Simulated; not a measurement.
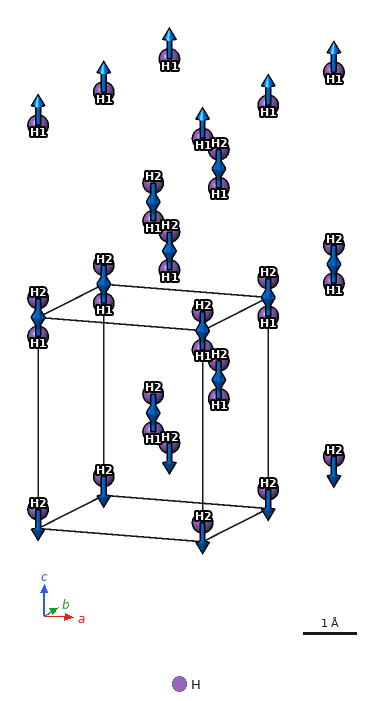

A symmetric starting cell of H. The blue arrows show how the atoms are displaced (without the part that the change of the cell carries along), magnified 10 times. Besides, the cell is strained by +4.4 % along c and +1.4 % across it (volume +7.5 %). A ball-and-stick model of the conventional cell (2 times the calculation's cell), repeated 1 × 2 × 2 with one cell outlined, seen from a free direction. Lengths and directions refer to the drawn axes.

Level of theory: DFT PBEsol, scalar-relativistic, plane waves, PAW. Settings: plane-wave cutoff 420 eV; k-point mesh 10 × 10 × 10; occupations gaussian; smearing width 0.02 eV; no spin polarisation.

**How are the atoms displaced, and what does the calculation give?**

Atoms are displaced by 0.06 Å relative to the cell: H2 0.06 Å along −c. No relaxation follows. The starting cell wasn't computed here and needn't be at equilibrium, so the pressure needn't be due to the change alone. The pressure is 7.2 GPa (not all of it need come from the change, since the unchanged cell can be under pressure at this level too). The principal stresses (compression positive) are 21.5 GPa along c and 0.1 GPa across it. The largest forces, 5.2 eV/Å, act on H1 and H2; on H1 it points along −c. The forces point straight back along the displacements (cosine −1.00). Some distances before and after: H–H 0.742 → 0.650 Å. The space group stays I4/mmm (No. 139).

Timing: the PBEsol single point behind this (2 atoms in its input) needed 4 s on one thread (processor not recorded). The command was `dft run input.yaml --threads 1 --pin off --max-ram 1331MiB --backend cpu --events-out ev --progress --plain --runs-dir out`. The program was a development build.
